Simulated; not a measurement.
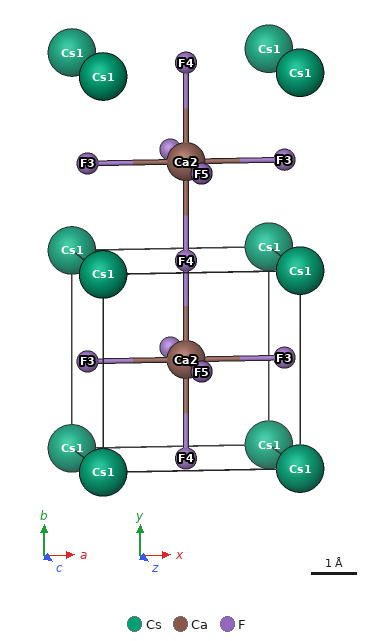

A scan of a crystal of CsCaF₃ (Pm-3m): the cell is strained along x and oppositely along y, with the atoms kept at their fractional coordinates. x, y and z are the Cartesian axes of the input. The picture shows the reference cell. Style: ball-and-stick. Shown: the cell of the calculation, repeated 1 × 2 × 1 with one cell outlined, along the c axis, with a slight tilt.

The calculation used DFT LDA, scalar-relativistic, plane waves, PAW. Settings: plane-wave cutoff 420 eV; k-point mesh 6 × 6 × 6; occupations gaussian; smearing width 0.05 eV; no spin polarisation. Energies (free energies at the smearing named) are counted from the cell as listed in its source, which wasn't relaxed.

```
CELL_PARAMETERS angstrom
4.52053 0.00000 0.00000
0.00000 4.52053 0.00000
0.00000 0.00000 4.52053
ATOMIC_POSITIONS crystal
Cs 0.00000 0.00000 0.00000
Ca 0.50000 0.50000 0.50000
F 0.00000 0.50000 0.50000
F 0.50000 0.00000 0.50000
F 0.50000 0.50000 0.00000
```

**Predict the energy profile (the strain: −0.060, −0.030, 0.000, 0.015, 0.045).**

```tsv
strain	ΔE (meV/atom)
−0.060	29.0
−0.030	7.1
0.000	0.0
0.015	1.8
0.045	16.0
```

Of the computed points the lowest is at the strain 0.00, 0.0 meV/atom. The end points stand at 29.0 meV/atom (−0.06) and 16.0 meV/atom (0.045). The unrelaxed reference is under a pressure of −4.1 GPa. The distortion takes the space group from Pm-3m to Pmmm. At the strain −0.06 the cell of the drawing goes a 4.521 → 4.249 Å, b 4.521 → 4.792 Å.

Run times: 5 of the runs behind this (LDA single point; inputs of 5 atoms) took 2.3 to 6.8 s of wall time each (median 6.6 s), on one thread (processor not recorded). The program was a development build.
